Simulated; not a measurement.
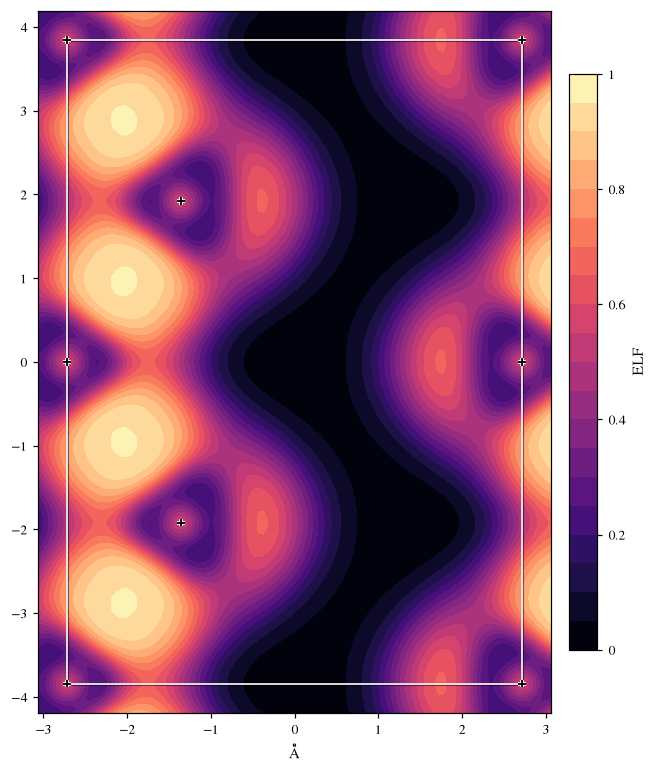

The electron localisation function on a plane through atoms (crosses mark nuclei in the plane).

The calculation used DFT PBEsol, scalar-relativistic, plane waves, PAW.

Candidates:
A. Al (slab), a = 17.04 Å, b = 2.84 Å, c = 21.27 Å, α = 90.00°, β = 90.00°, γ = 120.00°. Computed without spin polarisation.
B. Ti4Al2BC (slab), a = 4.14 Å, b = 4.14 Å, c = 23.14 Å, α = 90.00°, β = 90.00°, γ = 90.00°. Computed without spin polarisation.
C. Si, a = 5.43 Å, b = 5.43 Å, c = 5.43 Å, α = 90.00°, β = 90.00°, γ = 90.00°. Space group Fd-3m; a cell that goes back to a database of computed crystals (as listed there, or changed since), not necessarily the ambient phase.

### Which candidate gave the map?

Candidate C: Si on the (011) plane of the conventional cell, which holds Si. Si–Si (2.35 Å): the ELF peaks at about 0.95 between the atoms: a covalent bond.

Timing: 3 timed runs behind this (inputs of 2 to 27 atoms) needed 0.66 to 55 s of wall time each, on 1 to 8 threads of Intel Xeon 6975P-C (Granite Rapids). The hosts were shared, so the times are rough. The program was a development build.
